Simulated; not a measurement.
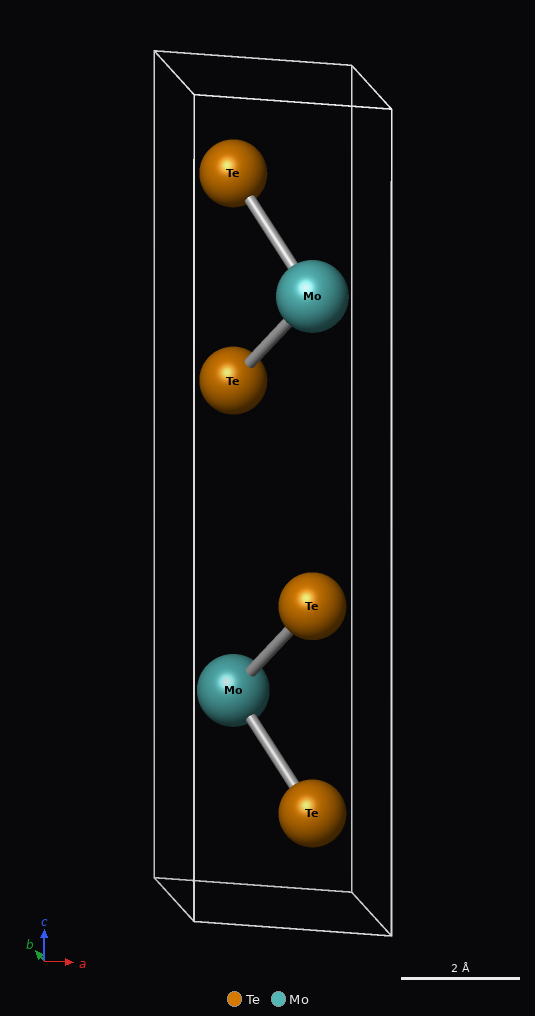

The structure above is drawn in ball-and-stick style and viewed slightly off an axis. The edges of the conventional unit cell are marked.

The cell is given by a = 3.557 Å, b = 3.557 Å, c = 14.412 Å, α = 90.00°, β = 90.00°, γ = 120.00°.

> Which compound is drawn?

Te₂Mo. The cell holds 4 Te, 2 Mo, counting shared atoms by their share.

> What is the Hermann-Mauguin symbol of the space group?

P6_3/mmc (No. 194), with Te on 4f and Mo on 2c.

> To which structure type does it belong?

2H molybdenite (MoS₂) type.

Origin of the cell: a structure listed in the Materials Project. Earlier steps of the study may have refined or changed the cell and positions. It went into a calculation with the program.

Time and hardware: the run behind this (3 SCF iterations) took 39 s (wall time) on one thread of Intel Xeon Platinum 8375C (Ice Lake). Shared host; development build.
